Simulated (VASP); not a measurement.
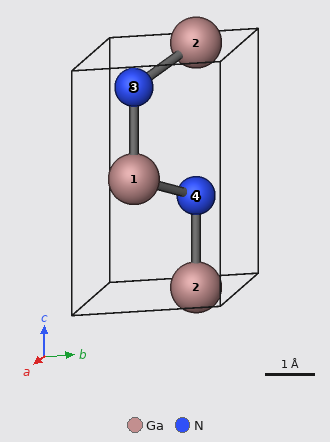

*The structure as given in the input (ball-and-stick view of the cell of the calculation, seen slightly off an axis; atoms are numbered from 1 in the order of the input).*

**Run report: GaN, geometry relaxation (part 1 of 3)**

- system: GaN (4 atoms in the cell)
- method: Kohn-Sham DFT of a periodic cell, revTPSS, VASP PAW PBE potentials, recommended, no spin polarisation (VASP 6.6.1)

The structure derives from an entry of the Crystallography Open Database.

OSZICAR:
```
N       E                     dE             d eps       ncg     rms          rms(c)
DAV:   1     0.373084734506E+03    0.37308E+03   -0.20056E+04  2194   0.358E+03
DAV:   2     0.434948194399E+02   -0.32959E+03   -0.31951E+03  2480   0.821E+02
DAV:   3    -0.975592012072E+01   -0.53251E+02   -0.51847E+02  2416   0.245E+02
DAV:   4    -0.133716408773E+02   -0.36157E+01   -0.35982E+01  2930   0.783E+01
DAV:   5    -0.134593313961E+02   -0.87691E-01   -0.87530E-01  2640   0.124E+01    0.945E+00
DAV:   6    -0.165604751310E+02   -0.31011E+01   -0.16428E+01  2786   0.605E+01    0.468E+00
DAV:   7    -0.154300685665E+02    0.11304E+01   -0.27052E+00  2984   0.236E+01    0.164E+00
DAV:   8    -0.155083228755E+02   -0.78254E-01   -0.12843E+00  2118   0.964E+00    0.123E+00
DAV:   9    -0.148834958706E+02    0.62483E+00   -0.62200E-01  1884   0.850E+00    0.384E-01
DAV:  10    -0.155083277546E+02   -0.62483E+00   -0.46092E-01  1904   0.760E+00    0.384E-01
DAV:  11    -0.155929911692E+02   -0.84663E-01   -0.88332E-02  1940   0.374E+00    0.103E-01
DAV:  12    -0.156306204137E+02   -0.37629E-01   -0.87843E-03  2180   0.113E+00    0.464E-02
DAV:  13    -0.156326172494E+02   -0.19968E-02   -0.30105E-03  2034   0.577E-01    0.260E-02
DAV:  14    -0.156324630987E+02    0.15415E-03   -0.74947E-04  2144   0.438E-01    0.240E-02
DAV:  15    -0.156327480821E+02   -0.28498E-03   -0.46611E-04  2426   0.223E-01    0.593E-03
DAV:  16    -0.156328003401E+02   -0.52258E-04   -0.31508E-05  2916   0.524E-02    0.788E-03
DAV:  17    -0.156328467276E+02   -0.46388E-04   -0.27080E-05  1902   0.436E-02    0.314E-03
DAV:  18    -0.156328498714E+02   -0.31437E-05   -0.47067E-06  2340   0.285E-02    0.706E-04
DAV:  19    -0.156328496062E+02    0.26521E-06   -0.27339E-07  1110   0.690E-03
   1 F= -.15632850E+02 E0= -.15632850E+02  d E =-.156328E+02
       N       E                     dE             d eps       ncg     rms          rms(c)
DAV:   1    -0.158914725337E+02   -0.25862E+00   -0.58107E+00  2442   0.538E+01    0.346E+00
DAV:   2    -0.157034901486E+02    0.18798E+00   -0.73645E-01  2488   0.208E+01    0.171E+00
DAV:   3    -0.156298925809E+02    0.73598E-01   -0.16572E-01  2872   0.922E+00    0.303E-01
DAV:   4    -0.156355986454E+02   -0.57061E-02   -0.44655E-02  1906   0.190E+00    0.293E-01
DAV:   5    -0.156339695045E+02    0.16291E-02   -0.19566E-03  2538   0.475E-01    0.233E-01
DAV:   6    -0.156312295809E+02    0.27399E-02   -0.24568E-03  2252   0.524E-01    0.536E-02
DAV:   7    -0.156329810597E+02   -0.17515E-02   -0.18455E-03  2202   0.625E-01    0.209E-02
DAV:   8    -0.156329781953E+02    0.28644E-05   -0.10447E-04  2212   0.149E-01    0.105E-02
DAV:   9    -0.156329947841E+02   -0.16589E-04   -0.27542E-05  2502   0.953E-02    0.315E-03
DAV:  10    -0.156329965056E+02   -0.17215E-05   -0.55529E-06  2082   0.212E-02    0.444E-03
DAV:  11    -0.156329973654E+02   -0.85976E-06   -0.15577E-06  1242   0.177E-02
   2 F= -.15632997E+02 E0= -.15632997E+02  d E =-.147759E-03
       N       E                     dE             d eps       ncg     rms          rms(c)
DAV:   1    -0.157108494535E+02   -0.77853E-01   -0.14484E+00  2518   0.256E+01    0.180E+00
DAV:   2    -0.156601710718E+02    0.50678E-01   -0.18838E-01  2456   0.105E+01    0.862E-01
DAV:   3    -0.156426752440E+02    0.17496E-01   -0.37798E-02  2928   0.426E+00    0.166E-01
DAV:   4    -0.156430778579E+02   -0.40261E-03   -0.89127E-03  1952   0.887E-01    0.118E-01
DAV:   5    -0.156424644784E+02    0.61338E-03   -0.77956E-04  2576   0.317E-01    0.670E-02
DAV:   6    -0.156422299973E+02    0.23448E-03   -0.60425E-04  2574   0.283E-01    0.239E-02
DAV:   7    -0.156424651646E+02   -0.23517E-03   -0.25876E-04  2242   0.257E-01    0.901E-03
DAV:   8    -0.156424615160E+02    0.36486E-05   -0.14160E-05  2504   0.625E-02    0.418E-03
DAV:   9    -0.156424668677E+02   -0.53517E-05   -0.16556E-05  2612   0.676E-02    0.235E-03
DAV:  10    -0.156424672241E+02   -0.35642E-06   -0.82705E-07  1152   0.101E-02
   3 F= -.15642467E+02 E0= -.15642467E+02  d E =-.961762E-02
       N       E                     dE             d eps       ncg     rms          rms(c)
DAV:   1    -0.156425181073E+02   -0.51240E-04   -0.11808E-03  2474   0.750E-01    0.517E-02
DAV:   2    -0.156424684896E+02    0.49618E-04   -0.16817E-04  2456   0.317E-01    0.244E-02
DAV:   3    -0.156424565138E+02    0.11976E-04   -0.27708E-05  2940   0.116E-01    0.489E-03
DAV:   4    -0.156424570610E+02   -0.54715E-06   -0.83638E-06  2050   0.286E-02
   4 F= -.15642457E+02 E0= -.15642457E+02  d E =-.960745E-02
       N       E                     dE             d eps       ncg     rms          rms(c)
DAV:   1    -0.156429090215E+02   -0.45251E-03   -0.11312E-02  2524   0.163E+00    0.142E-01
DAV:   2    -0.156426006203E+02    0.30840E-03   -0.13019E-03  2498   0.749E-01    0.758E-02
DAV:   3    -0.156424541162E+02    0.14650E-03   -0.25711E-04  2778   0.292E-01    0.157E-02
DAV:   4    -0.156424575167E+02   -0.34005E-05   -0.81076E-05  1908   0.938E-02    0.456E-03
DAV:   5    -0.156424488515E+02    0.86652E-05   -0.22700E-05  1978   0.509E-02    0.339E-03
DAV:   6    -0.156424625378E+02   -0.13686E-04   -0.55581E-06  2058   0.254E-02    0.160E-03
DAV:   7    -0.156424614233E+02    0.11145E-05   -0.36853E-07  1218   0.938E-03    0.536E-04
DAV:   8    -0.156424626918E+02   -0.12685E-05   -0.13703E-07   930   0.620E-03    0.283E-04
DAV:   9    -0.156424619105E+02    0.78135E-06   -0.63666E-08   942   0.368E-03
   5 F= -.15642462E+02 E0= -.15642462E+02  d E =-.484951E-05
       N       E                     dE             d eps       ncg     rms          rms(c)
DAV:   1    -0.156426222799E+02   -0.15959E-03   -0.35646E-03  2524   0.916E-01    0.801E-02
DAV:   2    -0.156425183979E+02    0.10388E-03   -0.41053E-04  2498   0.421E-01    0.425E-02
DAV:   3    -0.156424788539E+02    0.39544E-04   -0.77622E-05  2774   0.158E-01    0.880E-03
DAV:   4    -0.156424754816E+02    0.33724E-05   -0.25141E-05  1914   0.516E-02    0.261E-03
DAV:   5    -0.156424796029E+02   -0.41213E-05   -0.10011E-05  1972   0.383E-02    0.246E-03
DAV:   6    -0.156424803048E+02   -0.70193E-06   -0.21028E-06  1378   0.196E-02
   6 F= -.15642480E+02 E0= -.15642480E+02  d E =-.232438E-04
       N       E                     dE             d eps       ncg     rms          rms(c)
DAV:   1    -0.156424907948E+02   -0.11192E-04   -0.23978E-04  2532   0.233E-01    0.208E-02
DAV:   2    -0.156424843051E+02    0.64897E-05   -0.27187E-05  2464   0.107E-01    0.111E-02
DAV:   3    -0.156424809846E+02    0.33205E-05   -0.52890E-06  2066   0.418E-02    0.226E-03
DAV:   4    -0.156424805824E+02    0.40224E-06   -0.18565E-06  1248   0.149E-02
   7 F= -.15642481E+02 E0= -.15642481E+02  d E =-.235214E-04
       N       E                     dE             d eps       ncg     rms          rms(c)
DAV:   1    -0.156424823885E+02   -0.14039E-05   -0.38091E-05  2502   0.940E-02    0.800E-03
DAV:   2    -0.156424810514E+02    0.13371E-05   -0.40807E-06  1668   0.436E-02    0.433E-03
DAV:   3    -0.156424811968E+02   -0.14537E-06   -0.95685E-07  1034   0.160E-02
   8 F= -.15642481E+02 E0= -.15642481E+02  d E =-.241358E-04
       N       E                     dE             d eps       ncg     rms          rms(c)
DAV:   1    -0.156424890849E+02   -0.80335E-05   -0.11608E-02  2292   0.115E+00    0.579E-02
DAV:   2    -0.156425173361E+02   -0.28251E-04   -0.66734E-04  2452   0.403E-01    0.273E-02
DAV:   3    -0.156425010093E+02    0.16327E-04   -0.63977E-05  3058   0.124E-01    0.769E-03
DAV:   4    -0.156424987588E+02    0.22505E-05   -0.17453E-05  2394   0.467E-02    0.229E-03
DAV:   5    -0.156424992145E+02   -0.45573E-06   -0.82673E-06  1860   0.376E-02
   9 F= -.15642499E+02 E0= -.15642499E+02  d E =-.180177E-04
       N       E                     dE             d eps       ncg     rms          rms(c)
DAV:   1    -0.156425042771E+02   -0.55184E-05   -0.14917E-03  2340   0.418E-01    0.204E-02
DAV:   2    -0.156425056022E+02   -0.13251E-05   -0.86281E-05  2496   0.145E-01    0.976E-03
DAV:   3    -0.156425041112E+02    0.14910E-05   -0.75414E-06  2448   0.440E-02    0.287E-03
DAV:   4    -0.156425046955E+02   -0.58431E-06   -0.23987E-06  1420   0.184E-02
  10 F= -.15642505E+02 E0= -.15642505E+02  d E =-.234987E-04
```

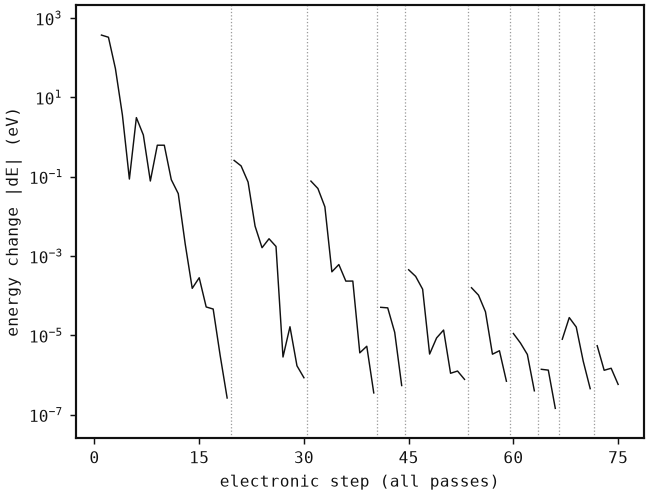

*Convergence of the self-consistent field: energy change |dE| against the electronic step. Each stretch between dotted lines is the SCF of one geometry step of a relaxation.*

The 10 ionic steps take 3 to 19 electronic steps each. The density is held fixed in the first few steps, and dE rises again when its update begins.

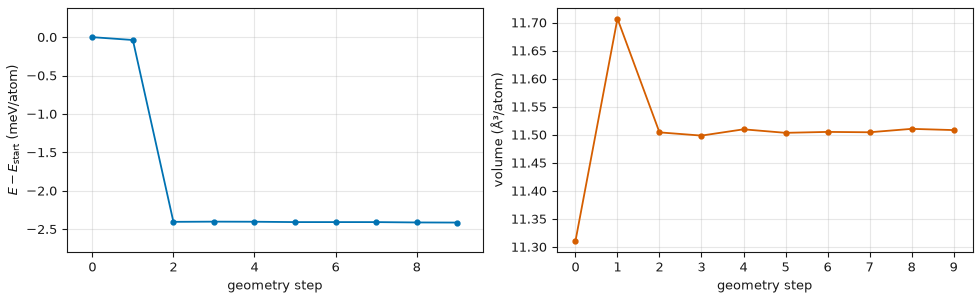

*Progress of the relaxation, step by step (steps are counted from 0).*

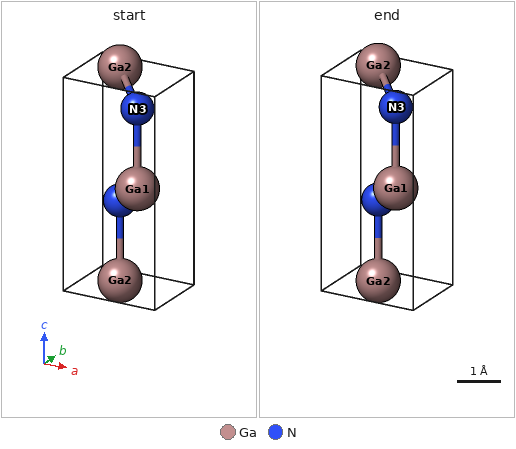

*Before (left) and after (right) the relaxation, at one scale (ball-and-stick view of the cell of the calculation, seen slightly off an axis).*

The atoms keep their places relative to the cell (all moves are under 0.005 Å). Cell: a = b 3.180 → 3.196 Å (+0.5 %), c 5.166 → 5.205 Å (+0.8 %). Volume +1.8 %. Among the contacts that change: Ga1–N3 1.937 → 1.960 Å, Ga1–N4 1.946 → 1.954 Å. The space group stays P6_3mc (No. 186). Over 9 geometry steps the energy falls by 2.4 meV per atom. The largest force component goes from 0.14 to 0.0058 eV/Å. (Atoms are counted from 1 in the order of the input.)

Parts of OUTCAR:
```
SYSTEM = GaN
   PREC = Accurate
   ENCUT = 600
   EDIFF = 1E-6
   ISMEAR = -1
   LREAL = .FALSE.
   LASPH = .TRUE.
   NELM = 100
   ISIF = 3
   METAGGA = RTPSS
   IBRION = 2
   NSW = 40
   EDIFFG = -0.01

 ion  position               nearest neighbor table
   1  0.667  0.333  0.500-   3 1.94   4 1.95   4 1.95   4 1.95
   2  0.333  0.667  0.000-   4 1.94   3 1.95   3 1.95   3 1.95
   3  0.667  0.333  0.875-   1 1.94   2 1.95   2 1.95   2 1.95
   4  0.333  0.667  0.375-   2 1.94   1 1.95   1 1.95   1 1.95

  LATTYP: Found a hexagonal cell.
 ALAT       =     3.1800000000
 C/A-ratio  =     1.6245283019

  Lattice vectors:

 A1 = (   3.1800000000,   0.0000000000,   0.0000000000)
 A2 = (  -1.5900000000,   2.7539607840,   0.0000000000)
 A3 = (   0.0000000000,   0.0000000000,   5.1660000000)

Analysis of symmetry for initial positions (statically):
=====================================================================
 Subroutine PRICEL returns:
 Original cell was already a primitive cell.

 Routine SETGRP: Setting up the symmetry group for a
 hexagonal supercell.

 Subroutine GETGRP returns: Found 12 space group operations
 (whereof  6 operations were pure point group operations)
 out of a pool of 24 trial point group operations.

The static configuration has the point symmetry C_3v.
 The point group associated with its full space group is C_6v.

Analysis of symmetry for dynamics (positions and initial velocities):
=====================================================================
 Subroutine PRICEL returns:
 Original cell was already a primitive cell.

 Routine SETGRP: Setting up the symmetry group for a
 hexagonal supercell.

 Subroutine GETGRP returns: Found 12 space group operations
 (whereof  6 operations were pure point group operations)
 out of a pool of 24 trial point group operations.

The dynamic configuration has the point symmetry C_3v.
 The point group associated with its full space group is C_6v.

 Subroutine INISYM returns: Found 12 space group operations
 (whereof  6 operations are pure point group operations),
 and found     1 'primitive' translations

----------------------------------------------------------------------------------------

                                     Primitive cell

  volume of cell :      45.2417

  direct lattice vectors                    reciprocal lattice vectors
     3.180000000  0.000000000  0.000000000     0.314465409  0.181556688  0.000000000
    -1.590000000  2.753960784  0.000000000     0.000000000  0.363113377  0.000000000
     0.000000000  0.000000000  5.166000000     0.000000000  0.000000000  0.193573364

  length of vectors
     3.180000000  3.180000000  5.166000000     0.363113377  0.363113377  0.193573364

  position of ions in fractional coordinates (direct lattice)
     0.666666667  0.333333333  0.500000000
     0.333333333  0.666666667  0.000000000
     0.666666667  0.333333333  0.875000000
     0.333333333  0.666666667  0.375000000

  ion indices of the primitive-cell ions
   primitive index   ion index
                 1           1
                 2           2
                 3           3
                 4           4

----------------------------------------------------------------------------------------

 KPOINTS: Automatic mesh

Automatic generation of k-mesh.
 Grid dimensions read from file:
 generate k-points for:   10   10    5

 Generating k-lattice:

  Cartesian coordinates                     Fractional coordinates (reciprocal lattice)
     0.031446541  0.018155669  0.000000000     0.100000000 -0.000000000  0.000000000
     0.000000000  0.036311338  0.000000000     0.000000000  0.100000000  0.000000000
     0.000000000  0.000000000  0.038714673     0.000000000  0.000000000  0.200000000

  Length of vectors
     0.036311338  0.036311338  0.038714673

  Shift w.r.t. Gamma in fractional coordinates (k-lattice)
     0.000000000  0.000000000  0.000000000

 Subroutine IBZKPT returns following result:
 ===========================================

 Found     42 irreducible k-points:
```

The command was `mpirun -np 1 vasp_std > vasp.out`.
